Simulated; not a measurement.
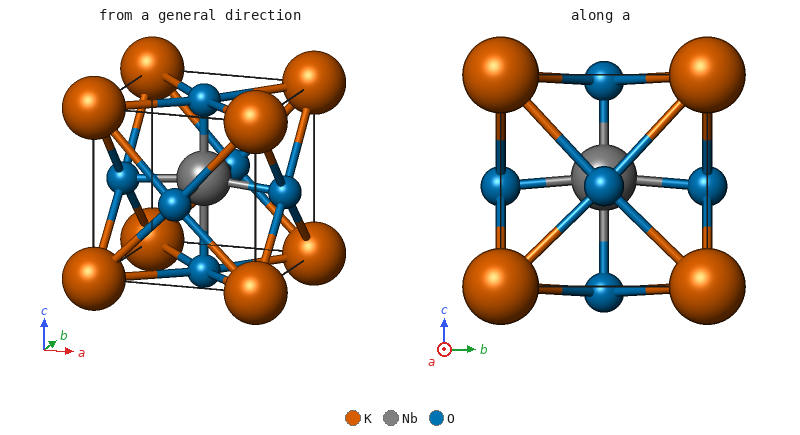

View from a general direction and along the a axis, drawn as a ball-and-stick model. The parallelepiped is the conventional unit cell.

Cell dimensions are a = 4.01 Å, b = 4.01 Å, c = 4.11 Å, α = 90.00°, β = 90.00°, γ = 90.00°.

### Determine the stoichiometry.

KNbO₃. The cell holds 1 K, 1 Nb, 3 O, counting shared atoms by their share.

### Which space group does it belong to?

P4mm (No. 99), with K on 1a, Nb on 1b, O on 2c and O on 1b.

### How many neighbours does Nb have, and of what kind?

Six O in a distorted octahedral arrangement at about 1.9 to 2.2 Å.

### How do the bonded atoms link up through the crystal?

The bonds build a three-dimensional framework.

It goes back to a structure listed in the Materials Project. Earlier steps of the study may have refined or changed the cell and positions. A calculation with the program used it as input.

Timing: the PBE+U single point behind this (5 atoms in its input) took 6.1 s on one thread (processor not recorded). Launch command: `dft run input.yaml --threads 1 --pin off --max-ram 1331MiB --backend cpu --events-out ev --progress --plain --runs-dir out`. The program was a development build.
